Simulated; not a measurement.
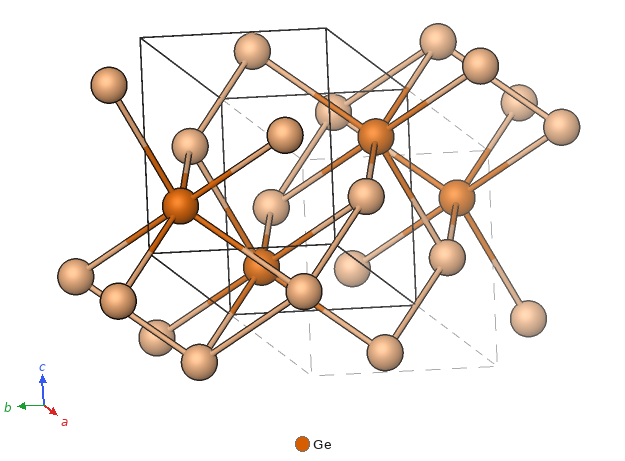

View from a general direction, drawn as a ball-and-stick model. The drawing covers 2×1×1 cells, and the solid lines enclose one simulation cell. Periodic images bonded to atoms of the box are shown as well, in fainter colours.

Input
```yaml
crystal:
  lattice:
    - [-2.7688645178, 2.7670810858, 1.3967991573]
    - [2.7688645178, -2.7670810858, 1.3967991573]
    - [2.7688645178, 2.7670810858, -1.3967991573]
  atoms:
    - { symbol: Ge, position: [0.1246462106, 0.8746462106, 0.25] }
    - { symbol: Ge, position: [0.8753537894, 0.1253537894, 0.75] }
basis:
  ecutwfc: 420
kpoints:
  mp_grid: { grid: [24, 24, 24] }
hamiltonian:
  xc: pbesol
scf:
  occupations: { method: gaussian, width: 0.15 }
output:
  forces: true
  stress: true
  eigenvalues: true
```
Run as:
```sh
dft run input.yaml --threads 2 --pin off --max-ram 5120MiB --backend cpu --events-out ev --progress --plain --runs-dir out
```

Results below were computed with an electronic-structure code, DFT PBEsol, scalar-relativistic, plane waves, PAW; the settings were a kinetic-energy cutoff of 420 eV, a 24×24×24 k-point grid, Gaussian smearing of 0.15 eV, no spin polarisation.

### Metal, semiconductor or insulator?

No gap: in this calculation bands cross the Fermi level.

### What is the pressure at this volume?

The computed pressure is -8.2 GPa (stretched: it would shrink). The stress isn't hydrostatic: its largest component is 9.6 GPa in size.

Provenance: a structure listed in the Materials Project. The cell was then strained or its atoms displaced on purpose. A calculation with the program used it as input.

At this level of theory the run's own cell isn't at rest (stretched, at -8 GPa), so its distances can differ from those at equilibrium, the more so the softer the solid.

Cost: the PBEsol single point behind this (2 atoms in its input) took 35 s of wall time on 2 threads of Intel Xeon 6975P-C (Granite Rapids), with a peak memory of 1.4 GiB. The host was shared, so the time is rough. The program was a development build.
